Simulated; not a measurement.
## CdBr₂: an electron-density study

Space group R-3m; the calculation finds a residual pressure of about 2 GPa at this fixed cell.

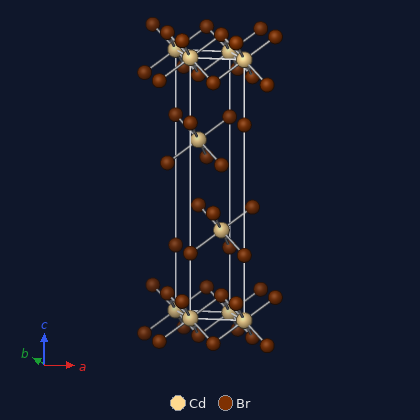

The conventional cell.

```
CELL_PARAMETERS angstrom
3.95000 0.00000 0.00000
-1.97500 3.42080 0.00000
0.00000 0.00000 18.67000
ATOMIC_POSITIONS crystal
Cd 0.66667 0.33333 0.33333
Cd 0.33333 0.66667 0.66667
Cd 0.00000 0.00000 0.00000
Br 0.66667 0.33333 0.58333
Br 0.33333 0.66667 0.91667
Br 0.00000 0.00000 0.25000
Br 0.00000 0.00000 0.75000
Br 0.66667 0.33333 0.08333
Br 0.33333 0.66667 0.41667
```

All numbers below come from an electronic-structure code, DFT r2SCAN, scalar-relativistic, plane waves, PAW.

Core electrons are frozen (PAW), so the maps are meaningful between the atoms, not at the nuclei.

### 1. Bonding charge

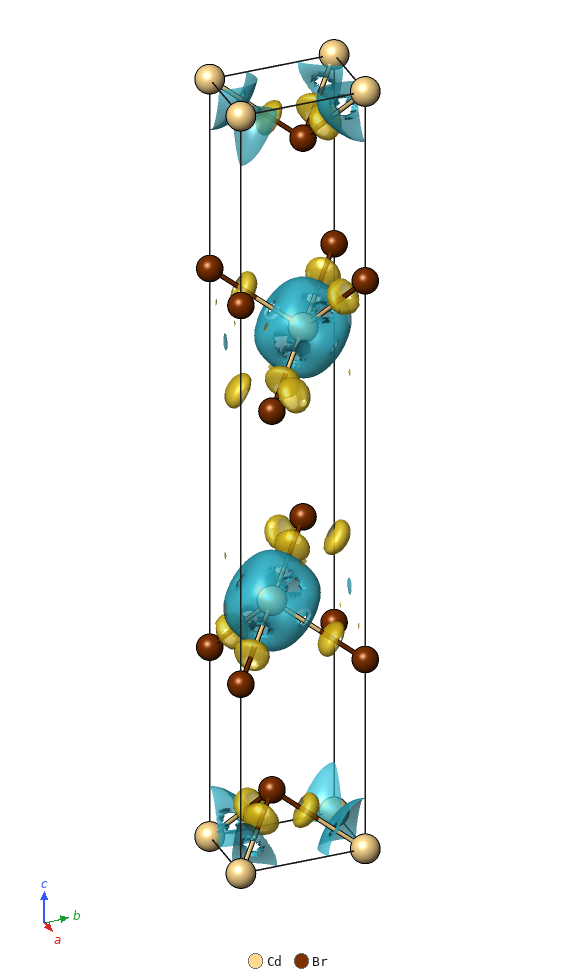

Bonding charge density, ρ(crystal) − Σ ρ(neutral atoms): yellow surfaces at +0.05 and cyan ones at −0.05 e/Å³, in the conventional cell seen slightly off an axis (the regions close to the nuclei are left out). Cores are masked to 0.9 Å (Cd) and 0.8 Å (Br).

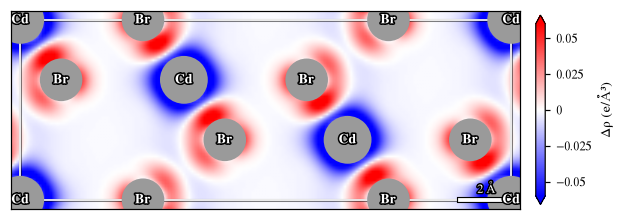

The same field as a map on the (110) plane of the conventional cell, with grey discs over the atomic cores.

Where does charge go when the atoms form this crystal?

Answer. Br–Cd (2.76 Å): Δρ is +0.03 e/Å³ at the midpoint.
Over the whole cell, outside the masked cores, the largest gain, 0.07 e/Å³, lies 1.1 Å from a bromine nucleus and 1.7 Å from a cadmium one, and the largest loss, 0.07 e/Å³, lies 1.0 Å from a cadmium nucleus.
The rearranged charge, half the integral of |Δρ|, is about 0.19 e an atom.
Bader charges: Cd +1.08 and Br −0.54 e.

### 2. One group of states

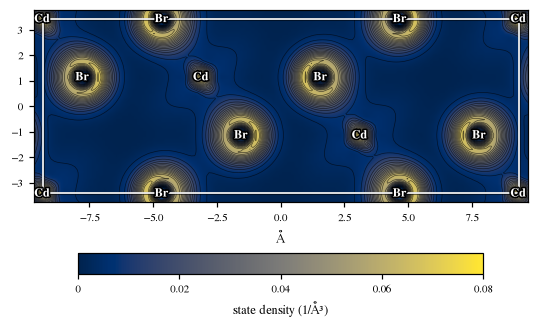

Density of the Kohn–Sham states from −3.8 to 0.0 eV about the valence-band maximum (the whole upper valence band), scaled to one electron a cell: a map on the (110) plane of the conventional cell.

Describe these states.

Answer. Löwdin projections on the PAW files' atomic orbitals give Br 4p (90 %).
- In space (atomic cells sized by Bader volumes) the density divides as Br about 90 % and Cd about 10 %.
- The group holds 12 electrons when full, in the cell of the calculation (3 atoms).

### 3. Moving an atom

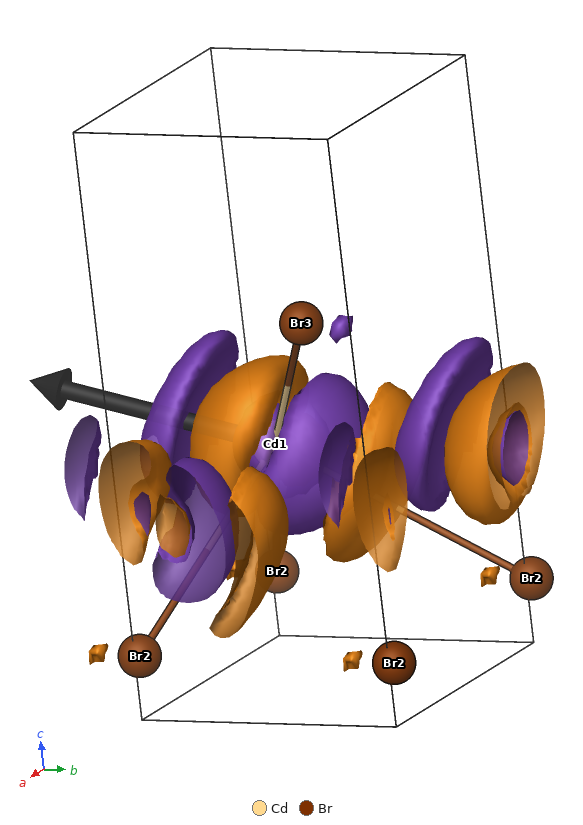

Cd1 was moved by 0.15 Å roughly along [1 −2 0] in the axes of the cell drawn (arrow, not to scale). Change of the density less the rigid motion of the neutral atom's own density: orange surfaces at +0.01 and purple ones at −0.01 e/Å³, in the cell of the calculation (origin moved) seen slightly off an axis.

Describe the electronic response.

Answer. About 0.11 e is rearranged in the cell. Outside the cores the largest gain, 0.015 e/Å³, lies 1.2 Å from a cadmium nucleus and 1.7 Å from a bromine one, and the largest loss lies at the edge of the masked core of Cd.

How much does the computed force on the atom change?

Answer. The force on it changes by 0.64 eV/Å along the move, against it: a stiffness of about 4.2 eV/Å² for this sublattice shift.

### 4. Change of volume

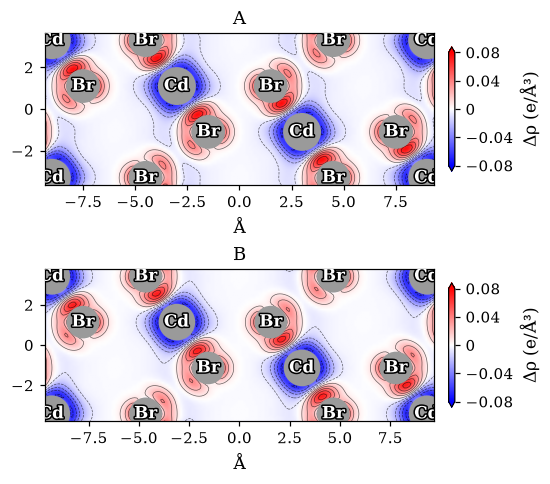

CdBr₂: deformation density on the (110) plane of the conventional cell at two volumes, with the same fractional coordinates and one colour scale. Grey discs cover the cores. Panel A has 90 % of the volume of panel B.

What changes between the database cell and the scaled one?

Answer. From B to A, Br–Cd goes from 2.76 to 2.67 Å, and Δρ at its midpoint from +0.030 to +0.033 e/Å³.
- The pressure is 2.1 GPa in B and 9.2 GPa in A.
- Bader charges in B: Cd +1.08 and Br −0.54 e; in A: Cd +1.06 and Br −0.53 e.
- The rearranged charge is 0.19 e an atom in B and 0.19 e in A.
- The scaled cell isn't relaxed: forces reach 1.0 eV/Å.

### 5. Putting it together

Charge passes from Cd (Pauling electronegativity 1.69) to Br (2.96), the direction that the scale predicts; the Bader charges fall short of whole formal charges, as they usually do. The two pressures give a mean stiffness −ΔP/Δln V of about 68 GPa over this range, with the atoms held at their fractional positions.

Run times: 110 s (base cell), 75 s (state densities), 3.7 min (moved atom) and 99 s (scaled cell), on 1 thread of Arm Neoverse N1, with other jobs on the host.
